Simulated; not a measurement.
## Zr$_{12}$BN$_{16}$: single-point calculation (part 2 of 2)

Continued. System: Zr$_{12}$BN$_{16}$ (slab, 29 atoms in the cell). Method: DFT, PBE, dispersion d3bj, plane waves, PAW, Ueff = 40 eV on Zr d, no spin polarisation; cutoff 420 eV, 6×6×1 k-mesh, Gaussian smearing of 0.1 eV. The structure derives from an entry of the Crystallography Open Database. Some settings of this run were made unusual or wrong on purpose.

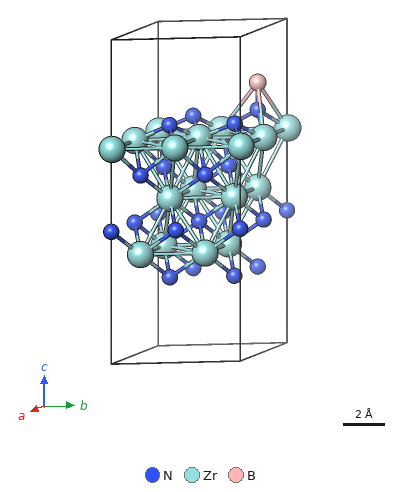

**Figure 1.** The structure (ball-and-stick view of the cell of the calculation, with the vacuum cut short, seen slightly off an axis).

**Output, continued**
```
--- Per-component energies (eV) ---
  E_band       = -4401.800915
  E_kinetic    = 6384.254934
  E_local      = -268250.060577  (includes V_loc(G=0)·N_el)
  E_nonlocal   = 1624.647739
  E_hartree    = 130297.961951
  E_xc         = -3003.795272
  E_vxc        = -3636.896995  (∫ρ·V_xc dr)
  E_hubbard    = 117.236235  (on-site DFT+U / exact-exchange correction)
  E_vhub       = 106.776947  (the Hubbard potential's part of the band-sum identity)
  E_paw        = -37532.126874  (= ΣΔE_a)
  E_vpaw       = -1235.777239  (= ΣTr[D̂ρ^β])
  E_aug_tail   = 0.001844  (compensation charges beyond the density's cutoff)
  E_efield     = 0.013864  (sawtooth field / dipole correction)
  E_vefield    = 9.309423  (∫n·V_field dr)
  E_ewald      = 114134.096790
  E_disp       = -8.207699  (pairwise vdW)
  E_smearing   = -0.064123  (= −TS)
  E_closure    = 0.000000  (closes the sum)
  Σ components = -56236.041188   (vs F -56236.041188, Δ=0.00e0)
--- Forces (eV/Å), atoms counted from 1 ---
  atom   1  N      0.00344579     0.00198943     2.64560252
  atom   2  N      0.00000000     0.00000000     2.61421063
  atom   3  N     -0.00344579     0.00198943     2.64560252
  atom   4  N      0.00000000    -0.00397886     2.64560252
  atom   5  Zr    -0.00000000    -0.06667424   -13.98846627
  atom   6  Zr    -0.05774159     0.03333712   -13.98846627
  atom   7  Zr    -0.00000000     0.00000000   -13.97895443
  atom   8  Zr     0.05774159     0.03333712   -13.98846627
  atom   9  N      0.00000000    -0.00000000     2.84240580
  atom  10  N     -0.03213481    -0.01855304     3.05908079
  atom  11  N      0.00000000     0.03710609     3.05908079
  atom  12  N      0.03213481    -0.01855304     3.05908079
  atom  13  Zr     0.03771320    -0.02177373     1.54644005
  atom  14  Zr     0.00000000     0.04354746     1.54644005
  atom  15  Zr    -0.03771320    -0.02177373     1.54644005
  atom  16  Zr     0.00000000    -0.00000000     0.76641425
  atom  17  N      0.02045044     0.01180707     0.08393560
  atom  18  N     -0.00000000     0.00000000    -1.30420467
  atom  19  N     -0.02045044     0.01180707     0.08393560
  atom  20  N      0.00000000    -0.02361414     0.08393560
  atom  21  Zr     0.00000000     3.17423332     5.19293249
  atom  22  Zr     2.74896669    -1.58711666     5.19293249
  atom  23  Zr     0.00000000    -0.00000000     5.11658879
  atom  24  Zr    -2.74896669    -1.58711666     5.19293249
  atom  25  N      0.00000000     0.00000000     2.10492010
  atom  26  N      0.15904776     0.09182627     2.13193109
  atom  27  N      0.00000000    -0.18365254     2.13193109
  atom  28  N     -0.15904776     0.09182627     2.13193109
  atom  29  B     -0.00000000     0.00000000    -0.17606549
  max |Σ_I F_I| component: 3.16e-4 eV/Å
--- Band table (eV; the first three rows and the last of 7) ---
  k-point 0: bands = ["-58.3444", "-58.2075", "-58.2075", "-58.0687", "-55.2255", "-55.1587", "-55.1151", "-55.1151", "-55.0141", "-55.0141", "-55.0135", "-54.4074", "-36.5327", "-36.4869", "-36.4869", "-36.2695", "-36.1177", "-36.1177", "-36.0738", "-36.0324", "-36.0324", "-35.9829", "-35.8734", "-35.8734", "-33.6202", "-33.3673", "-33.3673", "-33.3553", "-33.3271", "-33.3271", "-33.1047", "-33.0438", "-33.0438", "-32.9539", "-32.9065", "-32.9065", "-32.8857", "-32.8812", "-32.8812", "-32.8749", "-32.8092", "-32.8092", "-32.8029", "-32.7386", "-32.7386", "-32.3564", "-32.2884", "-32.2884", "-17.8997", "-16.3459", "-15.0710", "-14.9469", "-14.9469", "-14.2323", "-13.4828", "-13.4828", "-13.4584", "-11.0806", "-10.5010", "-9.7670", "-9.7670", "-8.4683", "-8.4598", "-8.4598", "-6.9875", "-6.9875", "-6.9838", "-6.9766", "-6.7659", "-6.7659", "-6.3781", "-5.5352", "-5.2223", "-5.2116", "-5.2116", "-4.7613", "-4.6277", "-4.6277", "-4.6087", "-4.2227", "-4.2227", "-4.1005", "-3.8888", "-3.8888", "-3.6720", "-3.6720", "-3.6006", "-3.3388", "-3.3388", "-2.9925", "-2.9925", "-1.4738", "-0.3255", "-0.3255", "-0.3013", "-0.0867", "0.0158", "0.0438", "0.0438", "0.4990", "0.7587", "0.7587", "0.9441", "0.9441", "1.6162", "1.7276", "1.7276", "1.8620", "2.4105", "2.7330", "2.7338", "2.7338", "2.8567", "2.8774", "2.8774", "3.0355", "3.3212", "3.3212", "5.3770", "5.3770", "5.3949", "5.8140", "6.0393", "6.2018", "6.2018", "6.4860", "6.8623", "6.8623", "7.0000", "7.0381", "7.0381", "7.1439", "7.5668", "7.8977", "7.8977", "8.0302", "8.2935", "8.2935", "8.3990", "8.5047", "8.6989", "8.7247", "8.7247"]
  k-point 1: bands = ["-58.3449", "-58.2315", "-58.2310", "-58.0906", "-55.2320", "-55.1697", "-55.1400", "-55.1376", "-55.0432", "-55.0412", "-55.0395", "-54.4294", "-36.4888", "-36.4447", "-36.4418", "-36.2447", "-36.1190", "-36.1147", "-36.0735", "-36.0381", "-36.0270", "-35.9803", "-35.9016", "-35.8790", "-33.5729", "-33.3235", "-33.3195", "-33.3100", "-33.2931", "-33.2843", "-33.0891", "-33.0474", "-33.0427", "-32.9340", "-32.9170", "-32.9095", "-32.8879", "-32.8849", "-32.8742", "-32.8695", "-32.8114", "-32.8079", "-32.8022", "-32.7720", "-32.7458", "-32.3529", "-32.2985", "-32.2893", "-17.7422", "-16.1132", "-15.2462", "-14.9312", "-14.8613", "-14.2119", "-13.6195", "-13.5009", "-13.4728", "-11.0127", "-10.3460", "-9.8255", "-9.6983", "-8.5808", "-8.4245", "-8.4214", "-7.0594", "-6.9773", "-6.9620", "-6.7814", "-6.5874", "-6.5363", "-6.3540", "-5.5868", "-5.1625", "-5.1151", "-5.0926", "-4.7914", "-4.7646", "-4.7638", "-4.5323", "-4.1862", "-4.1654", "-4.1602", "-4.0309", "-3.8995", "-3.8675", "-3.8359", "-3.6296", "-3.6050", "-3.3668", "-2.9226", "-2.9136", "-1.2904", "-0.4239", "-0.2490", "0.0560", "0.1853", "0.1914", "0.2025", "0.2998", "0.4362", "0.6193", "0.7739", "0.9583", "1.0009", "1.7679", "1.8124", "1.8272", "1.9785", "2.5523", "2.5567", "2.5883", "2.7941", "3.0192", "3.0615", "3.1666", "3.2491", "3.2703", "3.2953", "5.4147", "5.4993", "5.6031", "5.9314", "6.0970", "6.2652", "6.3166", "6.6467", "6.9235", "6.9705", "7.0564", "7.1468", "7.1617", "7.4187", "7.6324", "7.8630", "7.9291", "8.0537", "8.1609", "8.2160", "8.4384", "8.5497", "8.6278", "8.6476", "8.7076"]
  k-point 2: bands = ["-58.3415", "-58.2796", "-58.2773", "-58.1321", "-55.2455", "-55.1926", "-55.1810", "-55.1803", "-55.1051", "-55.0924", "-55.0891", "-54.4718", "-36.4007", "-36.3493", "-36.3353", "-36.1944", "-36.1271", "-36.1099", "-36.0833", "-36.0735", "-36.0082", "-35.9752", "-35.9622", "-35.8935", "-33.4714", "-33.2466", "-33.2240", "-33.2230", "-33.1920", "-33.1785", "-33.0618", "-33.0548", "-33.0449", "-32.9479", "-32.9264", "-32.8993", "-32.8974", "-32.8946", "-32.8652", "-32.8637", "-32.8383", "-32.8223", "-32.8055", "-32.7999", "-32.7671", "-32.3460", "-32.3192", "-32.2914", "-17.2929", "-15.8660", "-15.5443", "-14.7760", "-14.7066", "-14.3076", "-13.8783", "-13.5408", "-13.5052", "-10.8545", "-9.9869", "-9.9427", "-9.5782", "-8.9299", "-8.3589", "-8.3586", "-6.9497", "-6.8769", "-6.8615", "-6.5226", "-6.3253", "-6.1991", "-6.1348", "-5.6279", "-5.2165", "-5.0992", "-5.0862", "-5.0167", "-4.9194", "-4.8256", "-4.4869", "-4.3234", "-4.2572", "-4.2434", "-4.0818", "-4.0256", "-4.0155", "-3.9504", "-3.9366", "-3.6036", "-3.4320", "-2.8223", "-2.8070", "-0.9720", "-0.5265", "-0.1832", "0.1256", "0.3354", "0.5493", "0.5517", "0.5992", "0.6310", "0.8287", "0.9763", "1.0788", "1.0825", "1.8333", "1.8467", "1.9120", "2.1218", "2.2461", "2.3815", "2.3845", "2.9367", "3.2174", "3.2586", "3.4854", "3.7804", "4.0059", "4.0738", "5.4141", "5.6997", "5.8198", "6.0053", "6.3655", "6.4625", "6.6387", "6.8860", "6.9493", "6.9611", "7.0437", "7.3733", "7.5037", "7.5318", "7.6887", "7.7397", "7.7677", "7.8857", "8.0672", "8.4339", "8.5229", "8.5457", "8.6585", "8.6892", "8.8030"]
  k-point 6: bands = ["-58.3359", "-58.3158", "-58.3156", "-58.1615", "-55.2448", "-55.2330", "-55.2286", "-55.1579", "-55.1507", "-55.1470", "-55.1400", "-54.5045", "-36.2585", "-36.2530", "-36.2421", "-36.1790", "-36.1703", "-36.1415", "-36.1410", "-36.1114", "-36.0123", "-35.9717", "-35.9323", "-35.9307", "-33.3529", "-33.2393", "-33.1399", "-33.0758", "-33.0718", "-33.0716", "-33.0561", "-33.0421", "-33.0419", "-33.0296", "-33.0295", "-32.9651", "-32.9248", "-32.9080", "-32.8354", "-32.8346", "-32.8266", "-32.8193", "-32.8168", "-32.8167", "-32.7936", "-32.3408", "-32.3175", "-32.3060", "-16.2218", "-16.2203", "-16.1696", "-14.6711", "-14.5334", "-14.4044", "-13.7560", "-13.7203", "-13.5675", "-10.4898", "-10.4523", "-9.4093", "-9.1598", "-9.1582", "-9.1561", "-8.0182", "-6.7754", "-6.7213", "-6.6791", "-6.5217", "-6.1757", "-5.9830", "-5.7497", "-5.6684", "-5.6568", "-5.4722", "-5.0123", "-4.9764", "-4.9037", "-4.4431", "-4.3878", "-4.3799", "-4.3690", "-4.2935", "-4.2375", "-4.0798", "-4.0722", "-3.9494", "-3.8754", "-3.8442", "-3.7795", "-2.8055", "-2.7212", "-0.7593", "-0.5370", "-0.2053", "0.0414", "0.4125", "0.5918", "0.7367", "0.9697", "0.9803", "1.1020", "1.1474", "1.1479", "1.1523", "1.6093", "1.8904", "1.8930", "1.8951", "2.2030", "2.3934", "2.7511", "2.7526", "2.7540", "4.0025", "4.0095", "4.0536", "5.4927", "5.5556", "5.5631", "5.6729", "5.8341", "5.9602", "5.9673", "6.4580", "6.4849", "6.6441", "6.9163", "6.9467", "6.9819", "6.9885", "7.0811", "7.5358", "7.8914", "7.9654", "7.9936", "8.1450", "8.3386", "8.4899", "8.6186", "8.6561", "9.0595", "9.0817", "9.0867"]
Occupation matrices written to [file]
```

**Outcome**

- outcome: converged
- electrons treated: 227
- free energy: −56236.0412 eV
- Fermi energy: 3.212 eV
- gap on the k-point mesh: none (metallic)
- largest force (length of the vector): 13.989 eV/Å
- wall time: 77 s (CPU time 5 min)
- peak memory: 3.4 GiB

**What went wrong**

A setting was made wrong on purpose: an enormous or negative U (`hamiltonian.hubbard`). Such a U drives the occupations to unphysical values. The program still converged, but the numbers can't be taken as results for the intended system.

Hardware: 4 threads of Intel Xeon Platinum 8259CL (Skylake/Cascade Lake). The host was shared, and the program was a development build.
